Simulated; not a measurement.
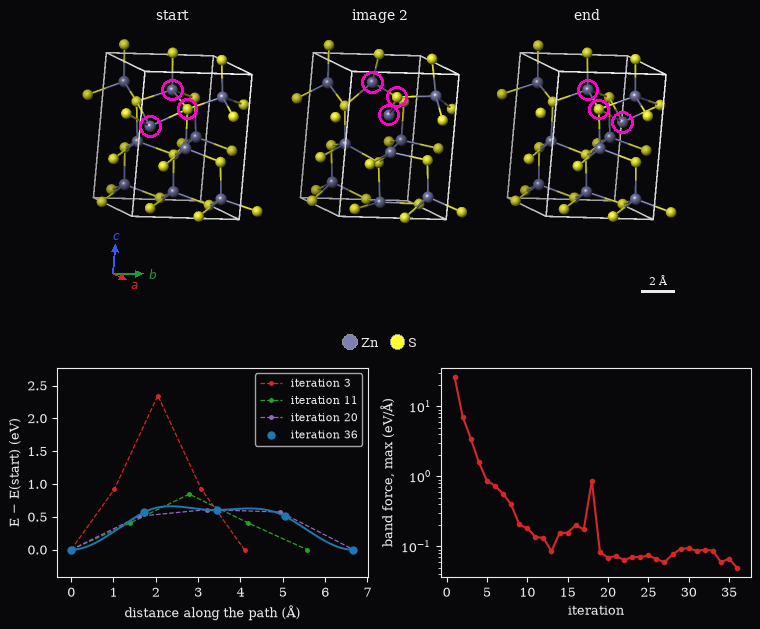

A search for the minimum-energy path of a defect cell of composition Zn10S9 (19 atoms in the cell) by the nudged elastic band. Images are numbered from 0 (start) to 4 (end). The plot follows the band through its iterations. A ball-and-stick model of the reduced simulation cell (origin moved), seen slightly off an axis. The atoms that move most are ringed. Lengths and directions refer to the drawn axes. Bonds to atoms that aren't drawn are left out.

All numbers below come from an electronic-structure code, DFT PBE, scalar-relativistic, plane waves, PAW. Set-up: plane-wave cutoff 420 eV; k-point mesh 2 × 2 × 2; Gaussian smearing 0.02 eV; 3 movable images; climbing image.

How did the profile develop, and is the result final?

The run is converged, with reservations. The band converged in 36 iterations. The largest component of the band force went from 26 to 0.049 eV/Å. The climbing image converged on the top of the path. Its curvatures weren't checked. The first iteration put the highest image at 10.50 eV. The barrier is about 0.60 eV in both directions, with image 2 at the top; the ends have the same energy.

Limits of the set-up: the periodic images lie only 6.7 Å apart, so the values are limited by the cell's size.

The run took 9.6 min on 4 threads of Arm Neoverse V2, on a shared host, peak memory 1.8 GiB.
